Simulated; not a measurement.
Input structure:

```
Br
1.0
    12.16712    0.00000    0.00000
    -6.08356   10.53704    0.00000
     0.00000    0.00000    4.51021
Br
18
Cartesian
  6.5394 6.1509 2.3340
  -2.5130 6.1002 3.8374
  -4.0264 8.8230 0.8306
  5.6277 7.8985 3.6796
  2.5130 7.9492 2.1762
  4.0264 5.2264 0.6728
  0.4558 9.6632 3.8374
  3.5706 9.6125 0.8306
  8.1407 1.7983 2.3340
  5.6277 0.8738 0.6728
  2.5130 0.9245 3.6796
  -2.0571 8.7387 2.1762
  0.4558 2.6386 0.8306
  3.5706 2.5878 2.3340
  2.0571 5.3107 3.8374
  -0.4558 4.3861 2.1762
  8.5965 4.4369 0.6728
  10.1100 1.7140 3.6796
```

Say what kind of structure these coordinates give.

The element is bromine. The symmetry is that of R-3 (No. 148), on a rhombohedral (trigonal R) lattice. The cell holds 18 atoms. The neighbours of Br is one Br at 2.39 Å. The bonds build separate Br2 groups.

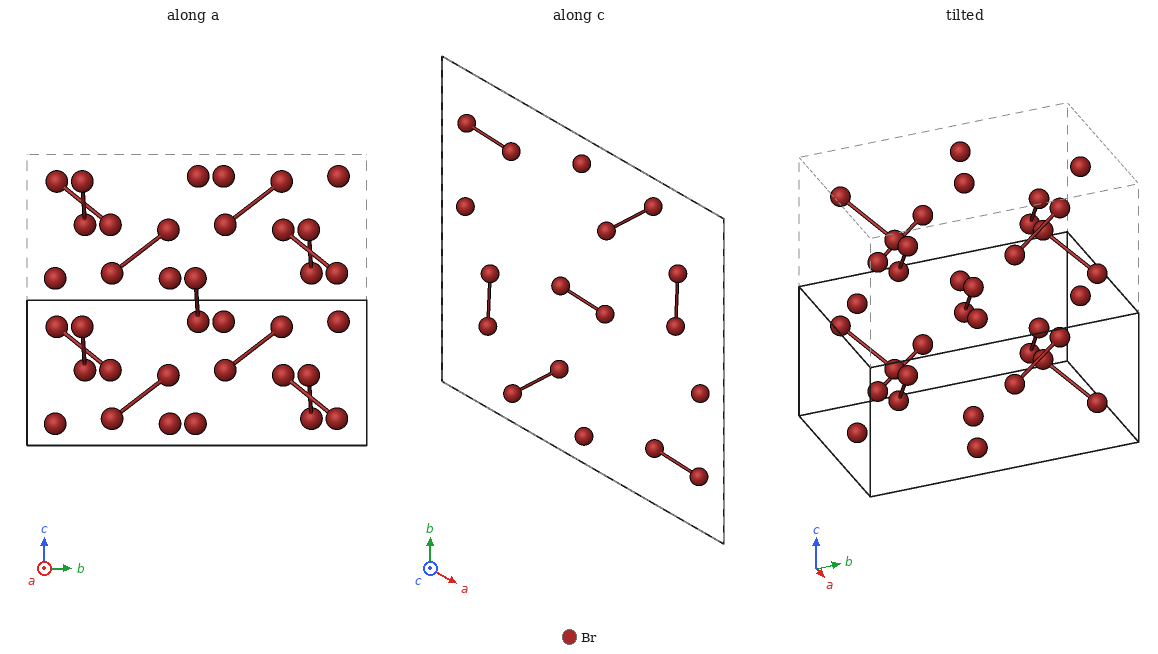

The crystal in a ball-and-stick representation, seen along the a axis, along the c axis and slightly off an axis. Shown are 1×1×2 repeats of the conventional unit cell, one of them outlined in solid lines. Colours: bromine red.

It goes back to a structure as deposited in the Crystallography Open Database, with elements exchanged, so it need not be a known form of the compound. Earlier steps of the study, as a rule a relaxation of our own, may have changed the cell and positions, so they can lie some per cent off the listed ones. It was run through an electronic-structure code as a DFT input.

The run behind this (6 atoms in its input, 3 SCF iterations) took 28 s (wall time) on one thread of Arm Neoverse V2, with a peak memory of 0.48 GiB. The command was `dft run input.yaml --threads 1 --pin off --max-ram 2560MiB --backend cpu --events-out ev --progress --plain --runs-dir out`. The host was shared, so the time is rough. The program was a development build.
